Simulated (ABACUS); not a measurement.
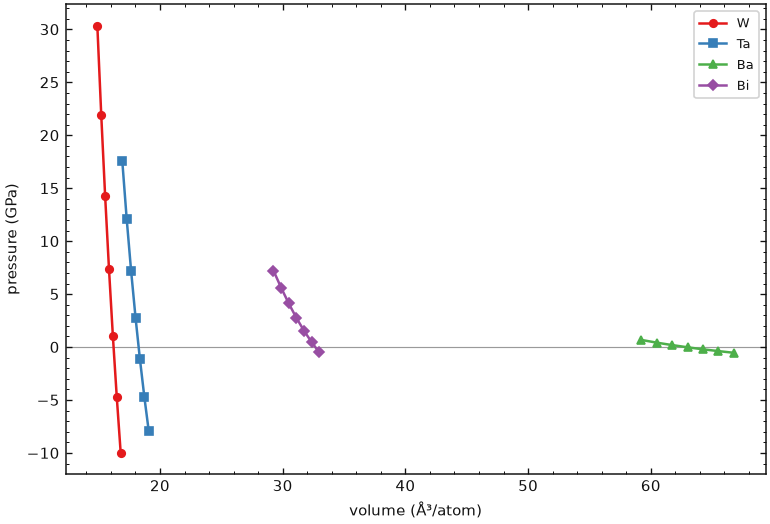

How it was computed, with ABACUS 3.10.1: DFT in plane waves or numerical atomic orbitals with pseudopotentials, no spin polarisation; energies at scaled volumes of the given cell, shape and fractions fixed, counted from the fit's minimum, third-order Birch-Murnaghan fit. Level: PBE.

occupations Fermi–Dirac; smearing width 0.05 eV; potentials PseudoDojo NC SR 0.4.1 PBE standard; wave cutoff 1361 eV; density cutoff 5442 eV.

Pressure against volume, with one curve for each element, for Ba, Bi, Ta and W (all in space group Im-3m (No. 229)).

Settings that differ: W: k mesh 12×12×12; Ta: k mesh 11×11×11; Ba: k mesh 8×8×8; Bi: k mesh 9×9×9.

The fitted equilibrium volumes, smallest first, are W 16.219, Ta 18.259, Bi 32.639, Ba 62.862 Å³/atom. The fitted bulk moduli, smallest first, are Ba 10.1, Bi 52.3, Ta 196.6, W 304.2 GPa. For W, the pressure falls from 30.36 GPa at volume 14.90 Å³/atom to −9.96 GPa at 16.80 Å³/atom, and changes sign near 16.22 Å³/atom. For Ta, the pressure falls from 17.58 GPa at volume 16.93 Å³/atom to −7.97 GPa at 19.09 Å³/atom, and changes sign near 18.26 Å³/atom. For Ba, the pressure falls from 0.68 GPa at volume 59.21 Å³/atom to −0.54 GPa at 66.77 Å³/atom, and changes sign near 62.9 Å³/atom.

Limits of the calculation: home made orbitals; spin-orbit coupling left out, heavy elements (Bi); this release of the barium file is off (Ba).

Timing: 32 timed runs behind this (PBE equation of state) needed 1.9 to 27 s of wall time each (median 3.6 s), on 4 MPI ranks of various AMD EPYC and Intel Xeon processors. Launch command: `OMP_NUM_THREADS=1 mpirun -np 4 abacus > log`. The hosts were shared with other jobs, which can slow a run.
